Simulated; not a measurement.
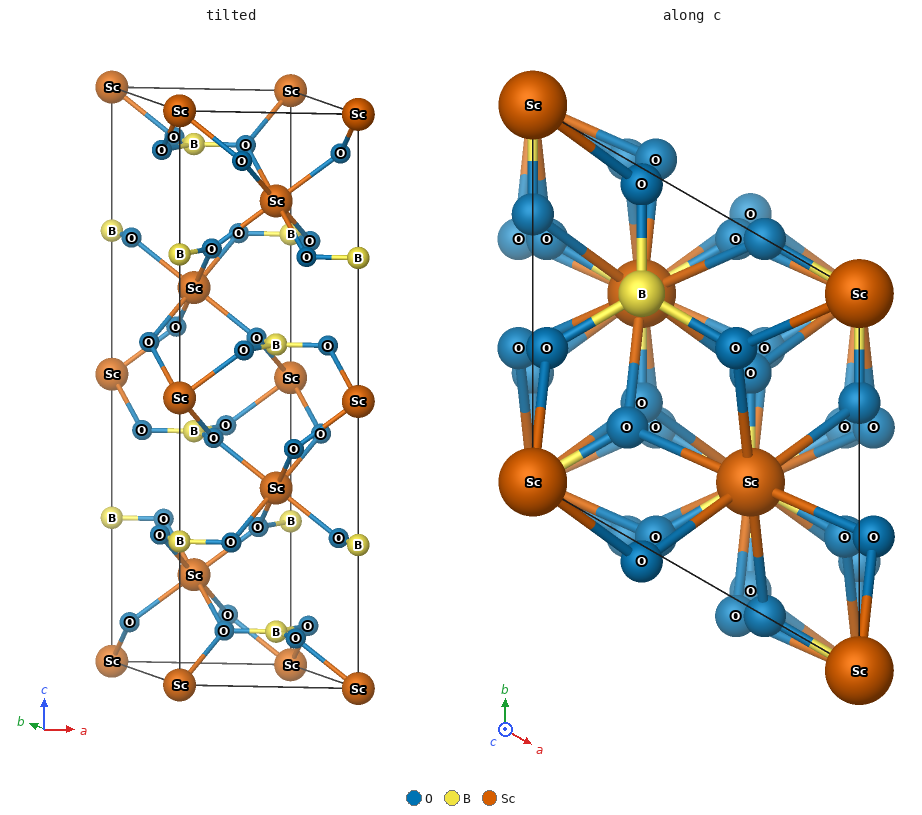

The image is a ball-and-stick drawing of a crystal, viewed slightly off an axis and along the c axis. The frame is the conventional unit cell; atoms at its boundary are shown with their periodic copies. Cell: a = 4.74 Å, b = 4.74 Å, c = 15.22 Å, α = 90.00°, β = 90.00°, γ = 120.00°.

Provenance: a structure as deposited in the Crystallography Open Database, scaled to 99.2 % of the listed volume; not relaxed. It went into a calculation with the program.

Explain the picture.

Answer. The compound is ScBO$_{3}$. Space group R-3c (No. 167), lattice rhombohedral (trigonal R). Atoms per cell: 30 (6 Sc, 6 B, 18 O). The O atoms are each bonded to two Sc and one B in a distorted trigonal planar arrangement (about 2.1 Å to Sc, 1.4 Å to B). The B atoms are each bonded to three O in a trigonal planar arrangement at about 1.4 Å. Sc bonds to six O in an octahedral arrangement at about 2.1 Å. The bonds build a three-dimensional framework.

Results below were computed with DFT, PAW plane waves, PBE; the settings were E_cut = 420 eV, k-points about 0.23 Å⁻¹ apart, Fermi-Dirac smearing of 0.1 eV, no spin polarisation.

Is the electronic structure metallic or gapped?

Answer. An insulator at this level, with a gap of 4.37 eV on the k-mesh.

How charged are the atoms, by the Bader scheme?

Answer. Sc +2.12 e; B +2.35 e; O -1.49 e.

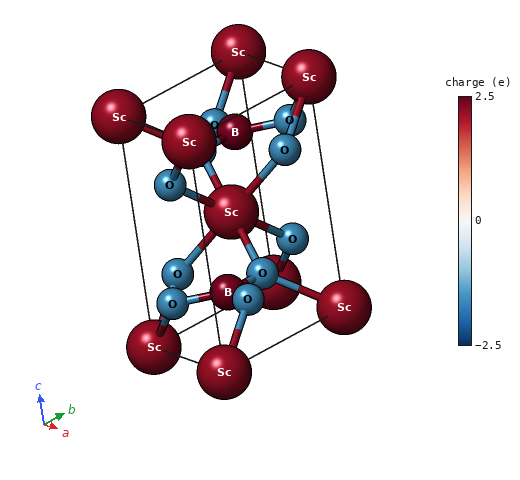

The atoms coloured by those charges. The run's cell of 10 atoms is drawn, so axes and origin can differ from the first picture.

Does this geometry sit at a stationary point of the energy?

Answer. No. The largest force is 0.37 eV/Å, on O. The pressure is 7.9 GPa, so the cell would expand.

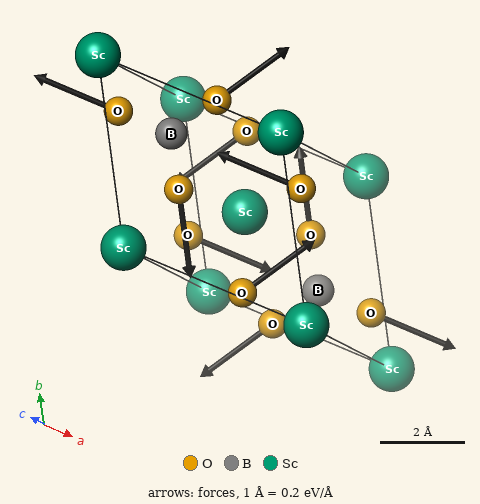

The forces as arrows. The run's cell of 10 atoms is drawn, so axes and origin can differ from the first picture.

The run behind this (10 atoms in its input) took 68 s (wall time) on one thread (processor not recorded). The program was a development build.
